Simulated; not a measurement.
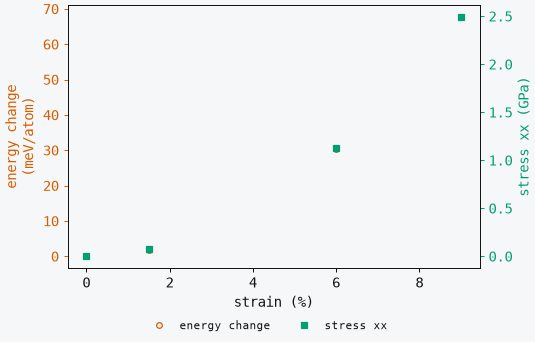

Plotted: energy change and stress xx against strain for TaN, space group P-6m2 (No. 187).

Cell as given: a = 2.924 Å, b = 2.924 Å, c = 2.871 Å, α = 90.00°, β = 90.00°, γ = 120.00°; 2 atoms.

Method: energy, stress and cell of a relaxed crystal along a series of strains, atoms and what the cell freedom names relaxed within the symmetry; stress is positive in compression; plane waves with PAW datasets, Γ-centred k mesh; energies extrapolated to zero smearing. Level: PBEsol, no spin polarisation.

```tsv
setting	value
wave cutoff	420 eV
k mesh	24×24×18
occupations	Gaussian
smearing width	0.1 eV
strain kind	shear ca
cell freedom	cell held, c moved along a by strain times its height
```

The points at strain 3.0 % and 4.5 % are left out of the plot. What values does the calculation give there?

| strain (%) | energy change (meV/atom) | stress xx (GPa) |
| --- | --- | --- |
| 3.0 | 7.62 | 0.29 |
| 4.5 | 17.10 | 0.64 |

Time and hardware: 6 timed runs behind this (inputs of 2 atoms) needed 8.7 s to 2.1 min of wall time each (median 94 s), on one thread of Intel Xeon 6975P-C (Granite Rapids) or Intel Xeon Platinum 8488C (Sapphire Rapids). The hosts were shared with other jobs. The program was a development build.
